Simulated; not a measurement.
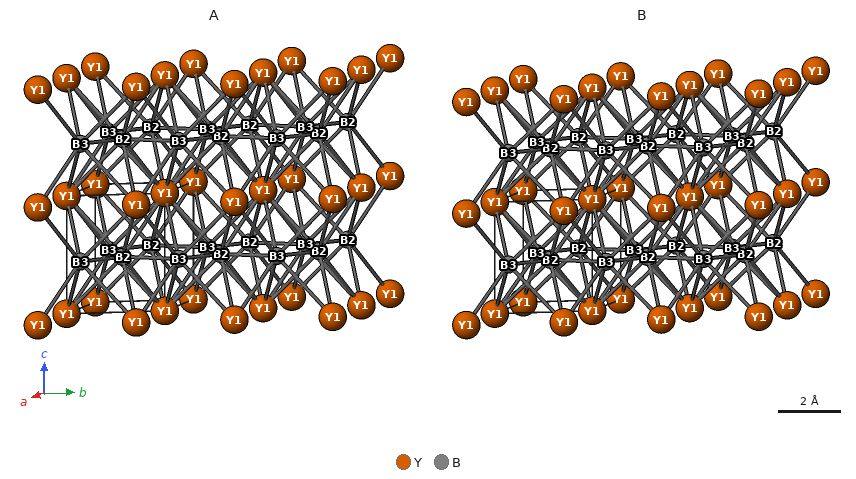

Two geometries of crystalline YB2 (a generated structure, set up in P6/mmm) (coarse preliminary run), drawn at one scale. One is the start of a relaxation, the other its converged end. Style: ball-and-stick. Shown: the cell of the calculation, repeated 2 × 3 × 2 with one cell outlined, slightly off an axis.

Theory: DFT PBE, scalar-relativistic, plane waves, PAW. Settings: plane-wave cutoff 420 eV; k-point mesh 9 × 9 × 6; occupations gaussian; smearing width 0.1 eV; no spin polarisation; cell and atoms relaxed; force threshold 0.05 eV/Å; at most 60 steps.

Question: Which geometry has the lower energy?

Answer: Structure A is the relaxed one. Case: Sc → Y on all its sites, cell and atoms relaxed. Over 3 accepted moves (4 points after the start) the energy falls by 49.4 meV per atom. All forces vanish by symmetry, so only the cell relaxes. Pressure: 13.95 GPa at the start and 0.15 GPa at the end. At 1 point the geometry stayed and the basis and grid were re-selected for the new cell (energy shift of 1.0 meV per atom at most each time). The atoms keep their places relative to the cell (all moves are under 0.005 Å). The drawn cell changes as follows: a = b 3.264 → 3.291 Å (+0.8 %), c 3.658 → 3.863 Å (+5.6 %); the volume changes by +7.4 %. Some distances before and after: Y1–B2 2.626 → 2.710 Å, Y1–Y1 3.264 → 3.291 Å, B2–B3 1.885 → 1.900 Å. The space group stays P6/mmm (No. 191).

Time and hardware: the PBE cell relaxation behind this (3 atoms in its input) needed 5.7 s on one thread (processor not recorded). The program was a development build.
